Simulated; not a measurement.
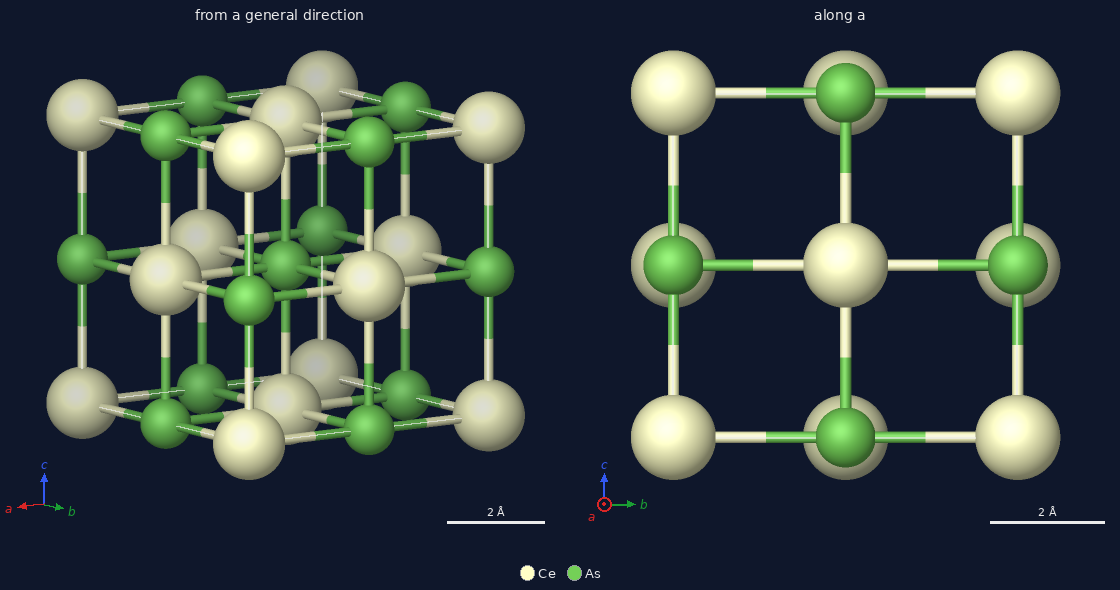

Drawn in the ball-and-stick manner and seen from a general direction and along the a axis. The edges of the conventional unit cell are marked.

Bonds are drawn for As–Ce up to 3.82 Å (cut-off distances).

### Count the atoms and give the formula.

CeAs. The cell holds 4 Ce, 4 As, counting shared atoms by their share.

### Identify the space group.

Fm-3m (No. 225), with Ce on 4a and As on 4b.

### To which structure type does it belong?

Rock salt (NaCl type).

The structure was taken from a structure as deposited in the Crystallography Open Database. Earlier steps of the study may have refined or changed the cell and positions. It went into a calculation with the program.

Timing: the run behind this (2 atoms in its input) needed 5.3 s on 2 threads (processor not recorded). The program was a development build.
